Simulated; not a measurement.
The structure in question:

```
Al Ga N
1.0
     0.00000    5.49445   -5.14278
     4.75833   -2.74722   -5.14278
    -4.75833   -2.74722   -5.14278
Al Ga N
9 9 17
Cartesian
  0.0000 5.4814 -5.1611
  -1.5769 -2.7419 -10.2911
  -1.6747 2.6961 -10.2922
  1.5748 2.7537 -5.1611
  1.5769 -2.7419 -10.2911
  1.6747 2.6961 -10.2922
  0.0000 -0.0106 -10.2911
  0.0000 0.1023 -5.1494
  -1.5748 2.7537 -5.1611
  0.0000 3.6630 -7.8177
  3.1711 -1.8217 -7.7173
  -1.5771 0.9118 -12.8601
  1.5940 0.9099 -7.7173
  -3.1711 -1.8217 -7.7173
  1.5771 0.9118 -12.8601
  0.0000 -1.8315 -12.8742
  0.0000 -1.8315 -7.7199
  -1.5940 0.9099 -7.7173
  -1.5962 0.9196 -4.5604
  3.1806 -1.8247 -4.5604
  1.5844 0.9051 -9.7031
  1.5962 0.9196 -4.5604
  -3.1806 -1.8247 -4.5604
  0.0000 3.6630 -4.5715
  0.0000 -1.8315 -9.6940
  -1.5844 0.9051 -9.7031
  0.0000 -0.0136 -1.9381
  3.1760 0.0022 -7.0507
  -1.5786 -2.7429 -7.0285
  1.5743 2.7540 -7.0809
  -3.1760 0.0022 -7.0507
  1.5786 -2.7429 -7.0285
  0.0000 -0.0043 -12.1935
  0.0000 -0.0087 -7.0285
  -1.5743 2.7540 -7.0809
```

> Summarise the structure in words.

The compound is Al₉Ga₉N₁₇. Space group R3m (No. 160), lattice rhombohedral (trigonal R). In the cell are 9 Al, 9 Ga, 17 N, which makes 1 formula unit. Al takes three kinds of site: three a cell with four N in a tetrahedral arrangement at 1.91 to 1.93 Å; three a cell with four N in a tetrahedral arrangement at 1.90 to 1.92 Å; three a cell with three N in a trigonal pyramidal arrangement at 1.88 to 1.89 Å. Counting atoms within bonding range gives coordination numbers of Ga 3 to 4 (mean 3.9) and N 4. The bonds build a three-dimensional framework.

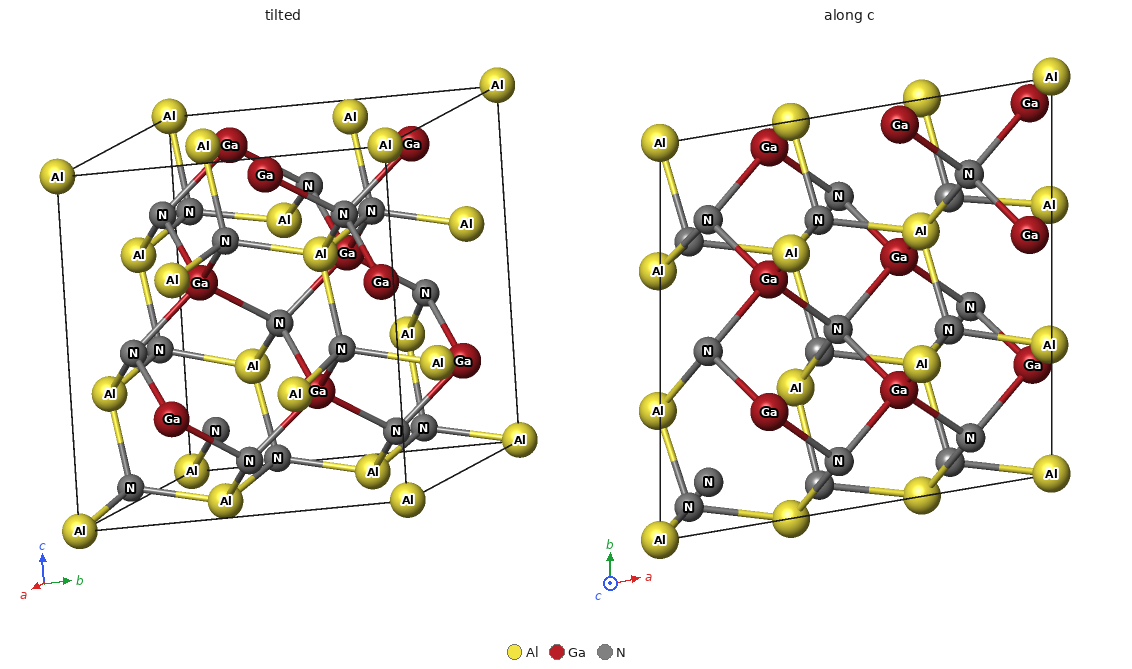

The structure above is drawn in ball-and-stick style and viewed slightly off an axis and along the c axis. The simulation cell is outlined; an atom on or near a face, edge or corner is repeated at each equivalent position.

Origin of the cell: a structure listed in the Materials Project, repeated into a supercell with a point defect put in. The atoms were relaxed in a fixed cell with the program, DFT PBE, scalar-relativistic, plane waves, PAW.

A run of the PBE relaxation behind this (35 atoms in its input) needed 37 s on 4 threads of Arm Neoverse V2, with a peak memory of 0.89 GiB. The command was `dft run input.yaml --threads 4 --pin off --max-ram 6144MiB --backend cpu --events-out ev --progress --plain --runs-dir out`. The host was shared, so the time is rough. The program was a development build.
